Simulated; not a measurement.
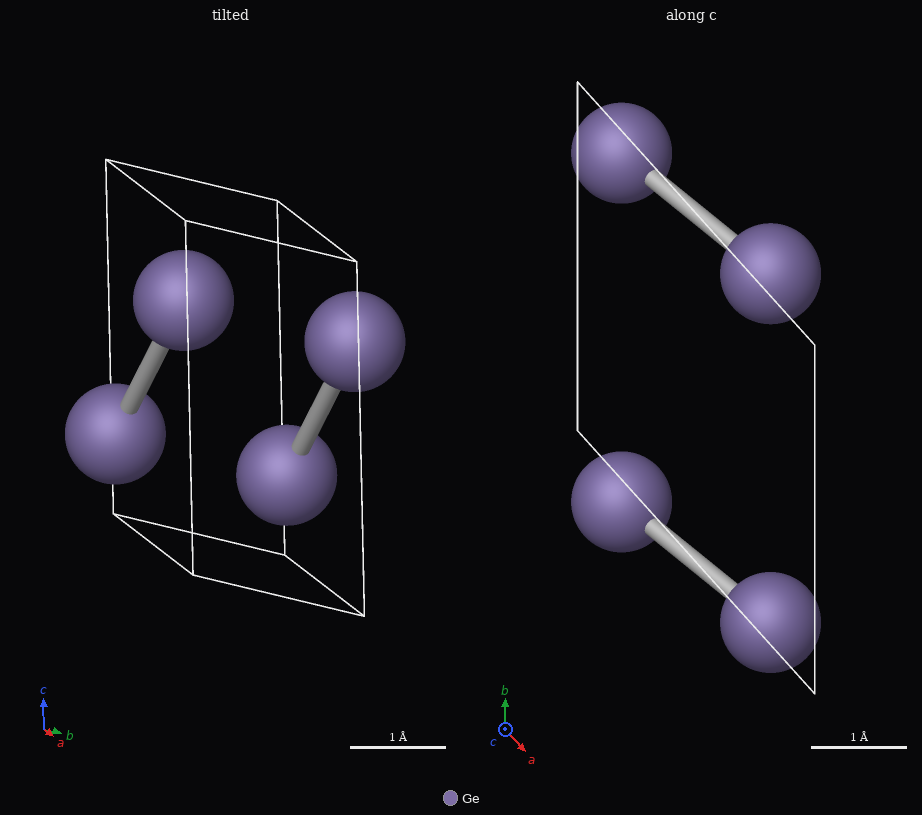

An orthographic ball-and-stick view of the structure, slightly off an axis and along the c axis. Lines trace the edges of the simulation cell.

The input file of the run:
```yaml
crystal:
  lattice:
    - [-2.3711031, 2.51831985, 1.436947]
    - [2.3711031, -2.51831985, 1.436947]
    - [2.3711031, 2.51831985, -1.436947]
  atoms:
    - { symbol: Ge, position: [0.185943, 0.935943, 0.25] }
    - { symbol: Ge, position: [0.814057, 0.064057, 0.75] }
basis:
  ecutwfc: 420
kpoints:
  mp_grid: { grid: [20, 20, 20] }
hamiltonian:
  xc: pbesol
scf:
  occupations: { method: gaussian, width: 0.15 }
output:
  forces: true
  stress: true
  eigenvalues: true
```
Run as:
```sh
dft run input.yaml --threads 1 --pin off --max-ram 2560MiB --backend cpu --events-out ev --progress --plain --runs-dir out
```

Results below were computed with an electronic-structure code, DFT PBEsol, scalar-relativistic, plane waves, PAW; the settings were a basis cut at 420 eV, k-grid 20×20×20, Gaussian smearing of 0.15 eV, no spin polarisation.

**What does the calculation say: metal or gapped?**

No gap: in this calculation bands cross the Fermi level.

**Give the pressure and its sign.**

The computed pressure is 6.7 GPa (compressed: it would expand). The stress isn't hydrostatic: its largest component is 9.3 GPa in size.

The model was built from a structure listed in the Materials Project. The cell was then strained or its atoms displaced on purpose. It was run through an electronic-structure code as a DFT input.

At this level of theory the run's own cell isn't at rest (compressed, at 7 GPa), so its distances can differ from those at equilibrium, the more so the softer the solid.

Timing: the PBEsol single point behind this (2 atoms in its input) took 38 s on one thread of Intel Xeon Platinum 8259CL (Skylake/Cascade Lake), with a peak memory of 0.87 GiB. The host was shared, so the time is rough. The program was a development build.
